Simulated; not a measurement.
Cell and atoms:

```
CELL_PARAMETERS angstrom
5.15187 0.00000 0.00000
0.00000 3.63789 0.00000
-1.16092 0.00000 8.93427
ATOMIC_POSITIONS crystal
Zr 0.28473 0.75000 0.65460
Zr 0.71527 0.25000 0.34540
S 0.87367 0.75000 0.16840
S 0.12633 0.25000 0.83160
S 0.23743 0.25000 0.44551
S 0.76257 0.75000 0.55449
S 0.52720 0.25000 0.82840
S 0.47280 0.75000 0.17160
```

Before looking at a picture, describe the arrangement of atoms.

Answer. The solid is ZrS3. Space group P2_1/m (No. 11), lattice primitive monoclinic. In the cell are 2 Zr, 6 S, which makes 2 formula units. The Zr atoms are each bonded to eight S at 2.61 to 2.73 Å. S takes three kinds of site: 2e with two Zr and one S in a trigonal pyramidal arrangement (2.62 Å to Zr, 2.07 Å to S); 2e with four Zr at 2.61 to 2.73 Å; 2e with two Zr and one S in a trigonal pyramidal arrangement (2.61 Å to Zr, 2.07 Å to S). Some metal-metal contacts may not be counted. The contacts within bonding distance build ZrS3 layers parallel to (001).

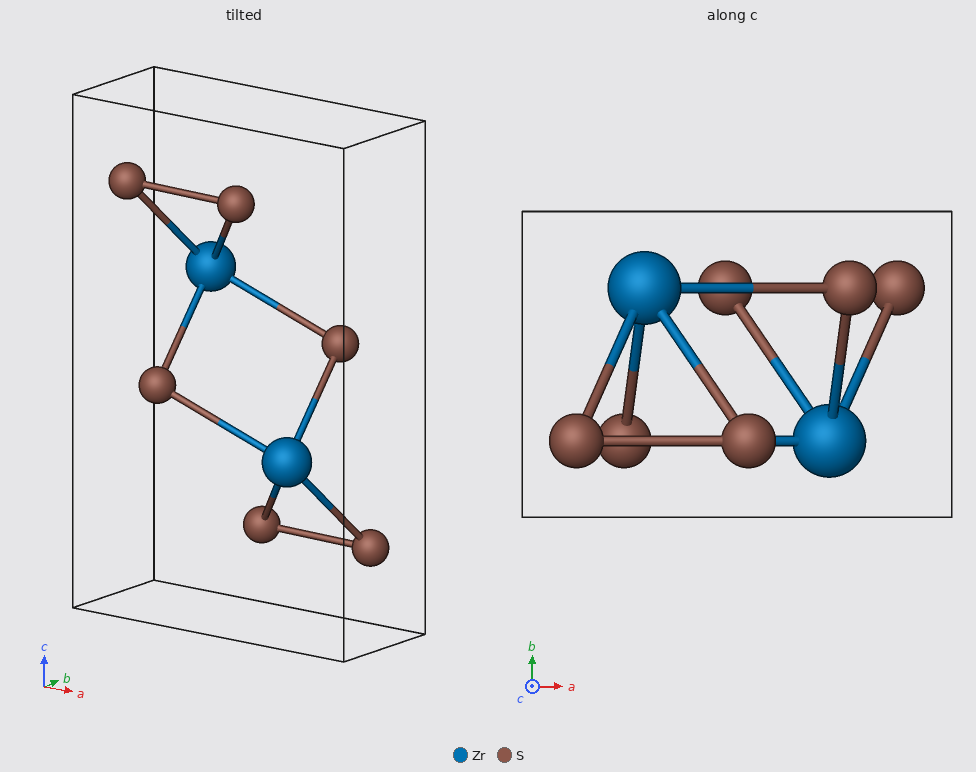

We look at a ball-and-stick model of the crystal slightly off an axis and along the c axis. One conventional unit cell is outlined, and atoms on its boundary appear in each equivalent place.

The structure was taken from a structure listed in the Materials Project. A relaxation with DFT, r2SCAN+rVV10, plane waves, PAW gave the geometry drawn.

Timing: the r2SCAN+rVV10 relaxation behind this (8 atoms in its input) took 1.9 min (wall time) on 2 threads of AMD EPYC 7R13 (Zen 3), with a peak memory of 1.2 GiB. The command was `dft run input.yaml --threads 2 --pin off --max-ram 29491MiB --backend cpu --events-out ev --progress --plain --runs-dir out`. The host was shared, and the program was a development build.
